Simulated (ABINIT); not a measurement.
**Optical-spectrum calculation of Au (part 2 of 2)**

The same run, continued: Au (Fm-3m, 1 atom in the cell); Kohn-Sham DFT of a periodic cell, LDA, PseudoDojo NC SR LDA v0.4.1 standard, no spin polarisation (ABINIT 10.8.3); cutoff 761.92 eV, 12×12×12 k-mesh, fermi-dirac of 0.1 eV. The structure derives from an entry of the Crystallography Open Database.

Geometry of the input (Å; fractional positions):
```
0.0000  2.0350  2.0350
2.0350  0.0000  2.0350
2.0350  2.0350  0.0000
Au 0.0000  0.0000  0.0000
```

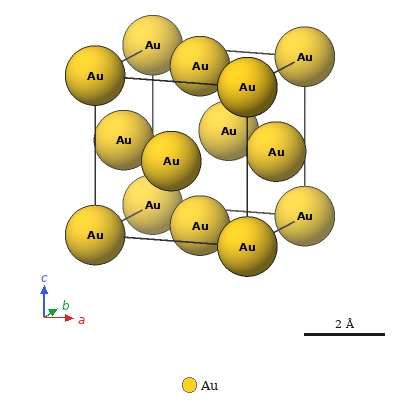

*The structure as given in the input (spheres-only view of the cell 4 times as large as that of the calculation, set on its symmetry axes, seen slightly off an axis).*

## Log, continued
```
--- !ResultsGS
iteration_state: {dtset: 1, }
comment   : Summary of ground state results
lattice_vectors:
- [  0.0000000,   3.8455927,   3.8455927, ]
- [  3.8455927,   0.0000000,   3.8455927, ]
- [  3.8455927,   3.8455927,   0.0000000, ]
lattice_lengths: [   5.43849,    5.43849,    5.43849, ]
lattice_angles: [ 60.000,  60.000,  60.000, ] # degrees, (23, 13, 12)
lattice_volume:   1.1374173E+02
convergence: {deltae:  7.105E-13, res2:  1.285E-13, residm:  5.358E-05, diffor: null, }
etotal    :  -1.47550360E+02
entropy   :   0.00000000E+00
fermie    :   4.74350381E-01
cartesian_stress_tensor: # hartree/bohr^3
- [  4.13905564E-04,   0.00000000E+00,   0.00000000E+00, ]
- [  0.00000000E+00,   4.13905564E-04,   0.00000000E+00, ]
- [  0.00000000E+00,   0.00000000E+00,   4.13905564E-04, ]
pressure_GPa:  -1.2178E+01
xred      :
- [  0.0000E+00,   0.0000E+00,   0.0000E+00, Au]
cartesian_forces: # hartree/bohr
- [ -0.00000000E+00,  -0.00000000E+00,  -0.00000000E+00, ]
force_length_stats: {min:   0.00000000E+00, max:   0.00000000E+00, mean:   0.00000000E+00, }
...

 Integrated electronic density in atomic spheres:
 ------------------------------------------------
 Atom  Sphere_radius  Integrated_density
    1        2.00000         15.55884482
================================================================================

 ----iterations are completed or convergence reached----

 Mean square residual over all n,k,spin=   44.852E-09; max=  53.584E-06
 reduced coordinates (array xred) for    1 atoms
       0.000000000000      0.000000000000      0.000000000000
 rms dE/dt=  0.0000E+00; max dE/dt=  0.0000E+00; dE/dt below (all hartree)
    1       0.000000000000      0.000000000000      0.000000000000

 cartesian coordinates (angstrom) at end:
    1      0.00000000000000     0.00000000000000     0.00000000000000

 cartesian forces (hartree/bohr) at end:
    1     -0.00000000000000    -0.00000000000000    -0.00000000000000
 frms,max,avg= 0.0000000E+00 0.0000000E+00   0.000E+00  0.000E+00  0.000E+00 h/b

 cartesian forces (eV/Angstrom) at end:
    1     -0.00000000000000    -0.00000000000000    -0.00000000000000
 frms,max,avg= 0.0000000E+00 0.0000000E+00   0.000E+00  0.000E+00  0.000E+00 e/A
 length scales=  5.438489303879  5.438489303879  5.438489303879 bohr
              =  2.877924599400  2.877924599400  2.877924599400 angstroms
 Fermi (or HOMO) energy (hartree) =   0.47435   Average Vxc (hartree)=  -0.51785
 Eigenvalues (hartree) for nkpt= 182  k points:
 kpt#   1, nband= 14, wtk=  0.00347, kpt= -0.0417 -0.0833  0.0000 (reduced coord)
  -3.41276   -1.61787   -1.61756   -1.61753    0.11244    0.29586    0.30277    0.30294
   0.35348    0.35825    1.01569    1.11453    1.15187    1.16002
      occupation numbers for kpt#   1
   2.00000    2.00000    2.00000    2.00000    2.00000    2.00000    2.00000    2.00000
   2.00000    2.00000    0.00000    0.00000    0.00000    0.00000
 prteigrs : prtvol=0 or 1, do not print more k-points.

--- !EnergyTerms
iteration_state     : {dtset: 1, }
comment             : Components of total free energy in Hartree
kinetic             :  4.25153807321970E+01
hartree             :  2.57901961796109E+01
xc                  : -2.51458001198567E+01
Ewald energy        : -1.07599488063196E+02
psp_core            :  5.38782966386920E+00
local_psp           : -9.07562032758083E+01
non_local_psp       :  2.25805385072023E+00
internal            : -1.47550031032464E+02
'-kT*entropy'       : -3.29434986561631E-04
total_energy        : -1.47550360467450E+02
total_energy_eV     : -4.01504984941352E+03
band_energy         : -1.30727629639963E+01
...

 Cartesian components of stress tensor (hartree/bohr^3)
  sigma(1 1)=  4.13905564E-04  sigma(3 2)=  0.00000000E+00
  sigma(2 2)=  4.13905564E-04  sigma(3 1)=  0.00000000E+00
  sigma(3 3)=  4.13905564E-04  sigma(2 1)=  0.00000000E+00

-Cartesian components of stress tensor (GPa)         [Pressure= -1.2178E+01 GPa]
- sigma(1 1)=  1.21775221E+01  sigma(3 2)=  0.00000000E+00
- sigma(2 2)=  1.21775221E+01  sigma(3 1)=  0.00000000E+00
- sigma(3 3)=  1.21775221E+01  sigma(2 1)=  0.00000000E+00

================================================================================
== DATASET  2 ==================================================================

--- !DatasetInfo
iteration_state: {dtset: 2, }
dimensions: {natom: 1, nkpt: 182, mband: 26, nsppol: 1, nspinor: 1, nspden: 1, mpw: 836, }
cutoff_energies: {ecut:  28.0, pawecutdg:  -1.0, }
electrons: {nelect:   1.90000000E+01, charge:   0.00000000E+00, occopt:   3.00000000E+00, tsmear:   3.67493000E-03, }
meta: {optdriver: 0, ionmov: 0, optcell: 0, iscf: -3, paral_kgb: 0, }
...

 mkfilename : getden/=0, take file _DEN from output of DATASET   1.

 Exchange-correlation functional for the present dataset will be:
  LDA: Perdew-Wang 92 LSD fit to Ceperley-Alder data - ixc=7
  J.P.Perdew and Y.Wang, PRB 45, 13244 (1992)

 Real(R)+Recip(G) space primitive vectors, cartesian coordinates (Bohr,Bohr^-1):
 R(1)=  0.0000000  3.8455927  3.8455927  G(1)= -0.1300190  0.1300190  0.1300190
 R(2)=  3.8455927  0.0000000  3.8455927  G(2)=  0.1300190 -0.1300190  0.1300190
 R(3)=  3.8455927  3.8455927  0.0000000  G(3)=  0.1300190  0.1300190 -0.1300190
 Unit cell volume ucvol=  1.1374173E+02 bohr^3
 Angles (23,13,12)=  6.00000000E+01  6.00000000E+01  6.00000000E+01 degrees

 getcut: wavevector=  0.0000  0.0000  0.0000  ngfft=  27  27  27
         ecut(hartree)=     28.000   => boxcut(ratio)=   2.00998
--------------------------------------------------------------------------------

================================================================================

--- !BeginCycle
iteration_state: {dtset: 2, }
solver: {iscf: -3, nstep: 120, nline: 4, wfoptalg: 0, }
tolerances: {tolwfr: 1.00E-12, }
...

     iter   Etot(hartree)      deltaE(h)  residm     vres2
 Non-SCF case, kpt    1 ( -0.04167 -0.08333  0.00000), residuals and eigenvalues=
  7.56E-13  1.33E-13  1.12E-13  7.82E-14  8.73E-13  8.50E-13  5.48E-13  7.30E-13
  6.21E-13  1.01E-13  3.25E-13  9.40E-13  7.81E-13  1.15E-13  1.30E-13  3.11E-13
  4.72E-13  4.79E-13  5.32E-13  3.17E-13  3.12E-13  3.84E-13  9.81E-13  7.57E-09
  6.45E-06  1.73E-04
 -3.4128E+00 -1.6179E+00 -1.6176E+00 -1.6175E+00  1.1244E-01  2.9586E-01
  3.0277E-01  3.0294E-01  3.5348E-01  3.5825E-01  1.0157E+00  1.1145E+00
  1.1519E+00  1.1600E+00  1.3788E+00  1.4370E+00  1.4416E+00  1.4916E+00
  1.5220E+00  1.6255E+00  1.6381E+00  1.8113E+00  1.8602E+00  2.0567E+00
  2.1239E+00  2.1345E+00
 prteigrs : prtvol=0 or 1, do not print more k-points.

--- !ResultsGS
iteration_state: {dtset: 2, }
comment   : Summary of ground state results
lattice_vectors:
- [  0.0000000,   3.8455927,   3.8455927, ]
- [  3.8455927,   0.0000000,   3.8455927, ]
- [  3.8455927,   3.8455927,   0.0000000, ]
lattice_lengths: [   5.43849,    5.43849,    5.43849, ]
lattice_angles: [ 60.000,  60.000,  60.000, ] # degrees, (23, 13, 12)
lattice_volume:   1.1374173E+02
convergence: {deltae:  0.000E+00, res2:  0.000E+00, residm:  9.998E-13, diffor:  0.000E+00, }
etotal    :  -1.47550360E+02
entropy   :   0.00000000E+00
fermie    :   4.74350388E-01
cartesian_stress_tensor: null
pressure_GPa: null
xred      :
- [  0.0000E+00,   0.0000E+00,   0.0000E+00, Au]
cartesian_forces: null
force_length_stats: {min: null, max: null, mean: null, }
...

 Integrated electronic density in atomic spheres:
 ------------------------------------------------
 Atom  Sphere_radius  Integrated_density
    1        2.00000         15.55884483
================================================================================

 ----iterations are completed or convergence reached----

 Mean square residual over all n,k,spin=   35.494E-14; max=  99.979E-14
 reduced coordinates (array xred) for    1 atoms
       0.000000000000      0.000000000000      0.000000000000

 cartesian coordinates (angstrom) at end:
    1      0.00000000000000     0.00000000000000     0.00000000000000
 length scales=  5.438489303879  5.438489303879  5.438489303879 bohr
              =  2.877924599400  2.877924599400  2.877924599400 angstroms
 Eigenvalues (hartree) for nkpt= 182  k points:
 kpt#   1, nband= 26, wtk=  0.00347, kpt= -0.0417 -0.0833  0.0000 (reduced coord)
  -3.41276   -1.61787   -1.61756   -1.61753    0.11244    0.29586    0.30277    0.30294
   0.35348    0.35825    1.01569    1.11453    1.15187    1.16002    1.37877    1.43701
   1.44157    1.49163    1.52197    1.62555    1.63805    1.81134    1.86025    2.05668
   2.12388    2.13446
      occupation numbers for kpt#   1
   2.00000    2.00000    2.00000    2.00000    2.00000    2.00000    2.00000    2.00000
   2.00000    2.00000    0.00000    0.00000    0.00000    0.00000    0.00000    0.00000
   0.00000    0.00000    0.00000    0.00000    0.00000    0.00000    0.00000    0.00000
   0.00000    0.00000
 prteigrs : prtvol=0 or 1, do not print more k-points.

--- !EnergyTerms
iteration_state     : {dtset: 2, }
comment             : Components of total free energy in Hartree
kinetic             :  4.25153809436901E+01
hartree             :  2.57901961796109E+01
xc                  : -2.51458001198567E+01
Ewald energy        : -1.07599488063196E+02
psp_core            :  5.38782966386920E+00
local_psp           : -9.07562032758083E+01
non_local_psp       :  2.25805388572683E+00
internal            : -1.47550030785964E+02
'-kT*entropy'       : -3.29434979809467E-04
total_energy        : -1.47550360220944E+02
...

--- !EnergyTermsDC
iteration_state     : {dtset: 2, }
comment             : '"Double-counting" decomposition of free energy'
band_energy         : -1.30727628714138E+01
Ewald energy        : -1.07599488063196E+02
psp_core            :  5.38782966386920E+00
xc_dc               : -3.22656097617300E+01
internal            : -1.47550031032471E+02
'-kT*entropy'       : -3.29434979809467E-04
total_energy_dc     : -1.47550360467451E+02
...

================================================================================
== DATASET  3 ==================================================================

--- !DatasetInfo
iteration_state: {dtset: 3, }
dimensions: {natom: 1, nkpt: 182, mband: 22, nsppol: 1, nspinor: 1, nspden: 1, mpw: 836, }
cutoff_energies: {ecut:  28.0, pawecutdg:  -1.0, }
electrons: {nelect:   1.90000000E+01, charge:   0.00000000E+00, occopt:   3.00000000E+00, tsmear:   3.67493000E-03, }
meta: {optdriver: 8, wfk_task: 7, }
...

 mkfilename : getwfk/=0, take file _WFK from output of DATASET   2.

 Exchange-correlation functional for the present dataset will be:
  LDA: Perdew-Wang 92 LSD fit to Ceperley-Alder data - ixc=7
  J.P.Perdew and Y.Wang, PRB 45, 13244 (1992)

--------------------------------------------------------------------------------

 Computation of velocity matrix elements (DDK)

 Parameters extracted from the Abinit header:
    ecut:     28.0
    nkpt:    6912
    mband:   26
    nsppol:  1
    nspinor: 1
    useylm:  0
    inclvkb: 2
    bmin: 1, bmax: 26
    Computing diagonal and off-diagonal matrix elements
    Between band index bmin: 1, bmax: 26

== END DATASET(S) ==============================================================
================================================================================

 -outvars: echo values of variables after computation  --------
            acell      5.4384893039E+00  5.4384893039E+00  5.4384893039E+00 Bohr
           etotal1    -1.4755036047E+02
           etotal2    -1.4755036047E+02
           etotal3     0.0000000000E+00
            fcart1    -0.0000000000E+00 -0.0000000000E+00 -0.0000000000E+00
            fcart3     0.0000000000E+00  0.0000000000E+00  0.0000000000E+00
            rprim      0.0000000000E+00  7.0710678120E-01  7.0710678120E-01
                       7.0710678120E-01  0.0000000000E+00  7.0710678120E-01
                       7.0710678120E-01  7.0710678120E-01  0.0000000000E+00
           strten1     4.1390556367E-04  4.1390556367E-04  4.1390556367E-04
                       0.0000000000E+00  0.0000000000E+00  0.0000000000E+00
           strten3     0.0000000000E+00  0.0000000000E+00  0.0000000000E+00
                       0.0000000000E+00  0.0000000000E+00  0.0000000000E+00
 Calculation completed.
```

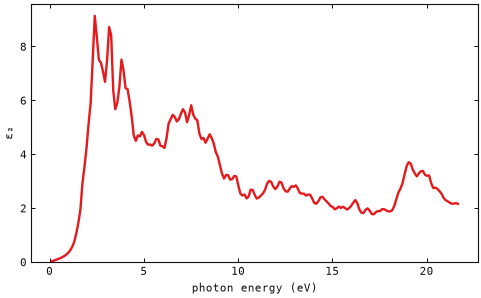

*Imaginary part of the dielectric function (first component that the program prints).*

The highest peak, 9.1, lies at 2.40 eV.

## Key numbers

- outcome: converged
- space group (tolerance 0.01 Å): Fm-3m (225)
- electrons treated: 19
- free energy: −4015.0498 eV
- Fermi energy: 12.908 eV
- gap on the k-point mesh: none (metallic)
- pressure: −12.18 GPa
- largest force (length of the vector): under 0.001 eV/Å
- hardware: 1 thread of Arm Neoverse V1, 24 GiB of memory available, shared host

Points of doubt noted for this run: no intraband term. Spin–orbit coupling is left out, which matters for Au. The cell is under a tension of 12.2 GPa at this level, so it is not at its volume of zero pressure.
